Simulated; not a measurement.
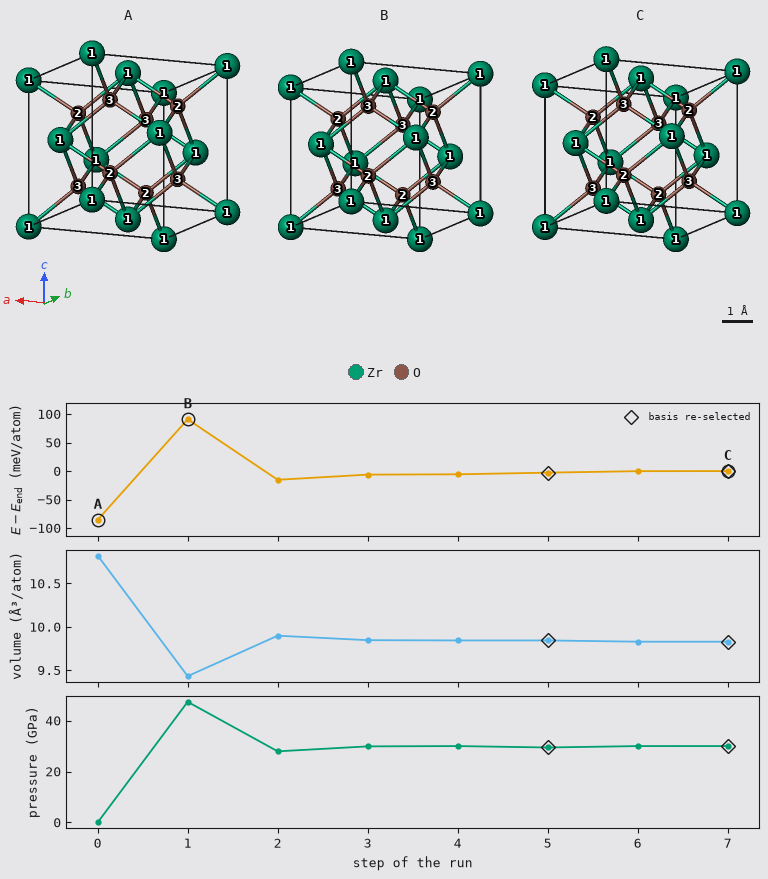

Frames of a relaxation of crystalline ZrO2 (set up in Fm-3m), marked on the history of the run. The picture is a ball-and-stick view of the conventional cell (4 times the calculation's cell), seen from a free direction. Lengths and directions refer to the drawn axes.

Case: relaxed at 30 GPa.

These are results of DFT PBEsol, scalar-relativistic, plane waves, PAW, not measurements. Settings: plane-wave cutoff 420 eV; k-point mesh 8 × 8 × 8; occupations fixed; target pressure 30 GPa; no spin polarisation; cell and atoms relaxed; force threshold 0.001 eV/Å; at most 60 steps.

> Describe the path.

No atom moves by more than 0.005 Å relative to the cell. Cell: a = b = c 5.064 → 4.904 Å (−3.2 %). Volume −9.2 %. Some distances before and after: Zr1–Zr1 3.581 → 3.468 Å, Zr1–O2 2.193 → 2.124 Å. The space group stays Fm-3m (No. 225). Over 5 accepted moves (7 points after the start) the energy rises by 85.5 meV per atom. With the target pressure of 30 GPa, the enthalpy E + pV changes by −100 meV per atom. All forces vanish by symmetry, so only the cell relaxes. The pressure goes from 0.00 to 29.99 GPa. At 2 points the geometry stayed and the basis and grid were re-selected for the new cell (energy shift of 2.9 meV per atom at most each time). The run took 15 s on 1 thread of Arm Neoverse N1 (shared host), peak memory 0.29 GiB. Energy changes below include the shifts from bases selected anew. From step 0 to 1: volume −12.8 %, energy +176 meV per atom. From step 1 to 7: volume +4.2 %, energy −90.9 meV per atom.

```
step  E − E(0), meV/atom  pressure, GPa  volume, Å³/atom                      note
   0                0.00           0.00           10.822                          
   1              176.37          47.38            9.432                          
   2               70.27          27.94            9.899                          
   3               79.32          29.88            9.847                          
   4               79.89          30.00            9.844                          
   5               82.79          29.44            9.844  same geometry, new basis
   6               85.40          30.00            9.829                          
   7               85.51          29.99            9.829  same geometry, new basis
```
